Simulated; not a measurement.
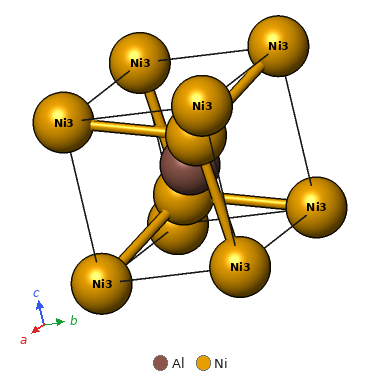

The system is AlNi3 (Fm-3m, No. 225; 4 atoms in the cell); the picture shows the reference structure. 
- The energy is mapped over volume and a fixed ferromagnetic moment.
- The first coordinate is: volume per atom; the second: total spin moment of the cell, held fixed.
- Nothing is relaxed (shape and fractional coordinates fixed).
- The grid has 7 × 9 points.
- Points are written as (first, second).
- All energies are given in meV/atom relative to the lowest grid point.
- The moment is held fixed and parallel; antiferromagnetic orders weren't tried.
- Theory: DFT PBE, scalar-relativistic, plane waves, PAW. Settings: cutoff 520 eV, k-mesh 14×14×14, gaussian smearing 0.15 eV.

Its coordinates:

```
CELL_PARAMETERS angstrom
0.00000 2.83589 2.83589
2.83589 0.00000 2.83589
2.83589 2.83589 0.00000
ATOMIC_POSITIONS crystal
Al 0.50000 0.50000 0.50000
Ni 0.25000 0.25000 0.25000
Ni 0.00000 0.00000 0.00000
Ni 0.75000 0.75000 0.75000
```

Range: volume per atom from 9.35 to 13.46 Å³; total spin moment of the cell, held fixed from 0.000 to 3.000 μB.

### Predict the map.

The lowest grid point is at (11.40 Å³, 0.000 μB). It lies on the edge of the map, which is a mirror line here (the non-magnetic state). The highest grid point, (9.35 Å³, 3.000 μB), lies 640 meV/atom above the lowest.

| second ↓, first → | 9.35 | 10.04 | 10.72 | 11.40 | 12.09 | 12.77 | 13.46 |
| --- | --- | --- | --- | --- | --- | --- | --- |
| 3.000 | 640 | 417 | 292 | 237 | 233 | 264 | 322 |
| 2.625 | 552 | 338 | 220 | 172 | 172 | 208 | 270 |
| 2.250 | 480 | 274 | 163 | 120 | 125 | 165 | 231 |
| 1.875 | 423 | 223 | 118 | 79 | 89 | 133 | 201 |
| 1.500 | 377 | 183 | 83 | 48 | 62 | 109 | 180 |
| 1.125 | 343 | 154 | 57 | 26 | 43 | 92 | 166 |
| 0.750 | 318 | 133 | 39 | 11 | 30 | 81 | 157 |
| 0.375 | 304 | 121 | 29 | 3 | 23 | 76 | 152 |
| 0.000 | 299 | 117 | 26 | 0 | 20 | 74 | 151 |

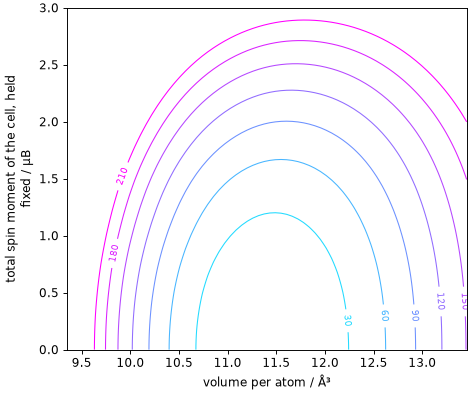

The picture shows contour lines labelled in meV/atom (none above 210). Between grid points the surface is interpolated.

The whole map (63 points run) took 20 min on 4 threads of Arm Neoverse N1, with other jobs on the host.

PAW datasets: the set soft_1.
